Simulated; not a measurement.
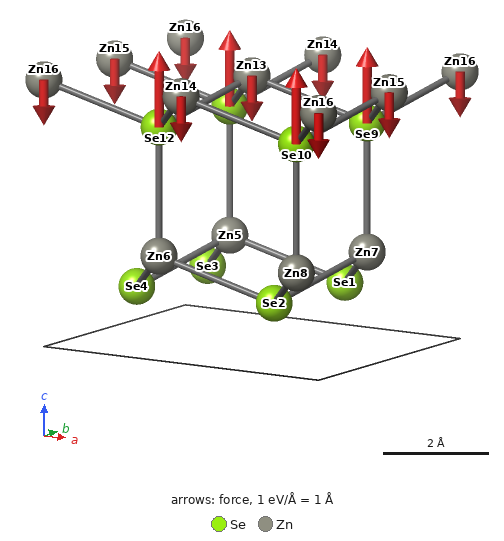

Starting geometry of a slab of composition ZnSe (cut from the F-43m phase) with the computed forces as red arrows. The picture is a ball-and-stick view of the cell of the calculation, outlined in the plane, without the vacuum (origin shifted), seen slightly off an axis.

Case: clean slab, lower planes held. The slab is the (1 1 1) face of ZnSe. 8 atoms are held fixed.

All numbers below come from DFT PBE, scalar-relativistic, plane waves, PAW. (plane-wave cutoff 420 eV; k-point mesh 2 × 2 × 1; occupations gaussian; smearing width 0.05 eV; no spin polarisation; dipole correction; atoms relaxed in a fixed cell; force threshold 0.03 eV/Å; at most 70 steps)

What follows when this structure is relaxed?

It isn't relaxed: the largest force vector, on Se atoms, is 1.47 eV/Å. The final displacements follow the starting forces only in part (cosine between the two patterns 0.69). The largest moves, 1.22 Å, are those of Zn atoms. Largest moves by element: Zn 1.22 Å, Se 0.28 Å. The lattice vectors keep their values. Among the contacts that change: Se–Zn 2.482 → 2.761 Å, Se–Zn 2.482 → 2.435 Å. Among the angles between lasting bonds that change: Zn–Se–Zn 109.5° → 73.9°, Zn–Se–Zn 109.5° → 112.7°, Se–Zn–Se 109.5° → 112.7°. After 13 geometry steps the energy has fallen by 1.640 eV per cell of the calculation. Largest force component left free by the constraints: 1.5 eV/Å at the start, 0.00086 eV/Å at the end. The forces were under the threshold at step 5 (counted from 0), but the run went on from there. Cost: 97 s on 4 threads of Arm Neoverse V1, with other jobs on the host, peak memory 1.8 GiB.
